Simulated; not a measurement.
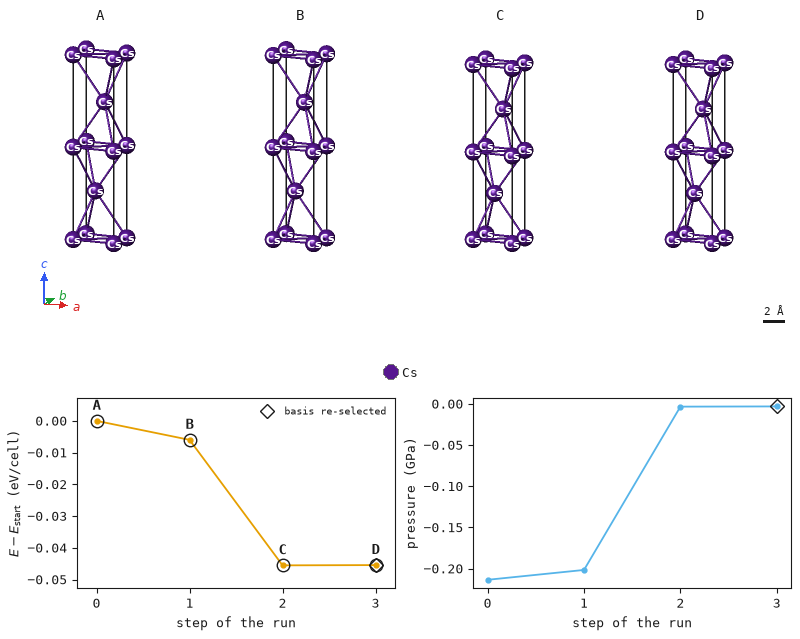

Frames of a relaxation of crystalline Cs (set up in P6_3/mmc), marked on the history of the run. A ball-and-stick model of the cell of the calculation, seen slightly off an axis.

All numbers below come from DFT PBEsol, scalar-relativistic, plane waves, PAW. Set-up: plane-wave cutoff 420 eV; k-point mesh 12 × 12 × 4; occupations gaussian; smearing width 0.1 eV; no spin polarisation; cell and atoms relaxed; force threshold 0.005 eV/Å; at most 80 steps.

What happens along the run?

Answer. The energy falls by 45.4 meV per cell of the calculation in 2 accepted moves (3 points after the start). All forces vanish by symmetry, so only the cell relaxes. The pressure goes from −0.21 to 0.00 GPa. At 1 point the geometry stayed and the basis and grid were re-selected for the new cell (energy shift of 0.1 meV per cell of the calculation at most each time). No atom moves by more than 0.005 Å relative to the cell. The drawn cell changes as follows: a = b 5.566 → 5.367 Å (−3.6 %), c 18.522 → 17.546 Å (−5.3 %); the volume changes by −11.9 %. Some distances before and after: Cs–Cs 5.636 → 5.370 Å, Cs–Cs 5.566 → 5.367 Å. The space group stays P6_3/mmc (No. 194). From step 0 to 1: volume −0.9 %, energy −6.0 meV per cell of the calculation. From step 1 to 2: volume −11.1 %, energy −39.5 meV per cell of the calculation. From step 2 to 3: energy +0.1 meV per cell of the calculation.

| step | E − E(0), meV/atom | pressure, GPa | volume, Å³/atom | note |
| --- | --- | --- | --- | --- |
| 0 | 0.00 | -0.21 | 124.228 |  |
| 1 | -1.50 | -0.20 | 123.101 |  |
| 2 | -11.38 | 0.00 | 109.409 |  |
| 3 | -11.36 | 0.00 | 109.409 | same geometry, new basis |

A run of the PBEsol cell relaxation behind this (4 atoms in its input) took 2.7 min of wall time on one thread of Arm Neoverse V1, with a peak memory of 0.88 GiB. Command: `dft run input.yaml --threads 1 --pin off --max-ram 2560MiB --backend cpu --events-out ev --progress --plain --runs-dir out`. The host was shared, so the time is rough. The program was a development build.
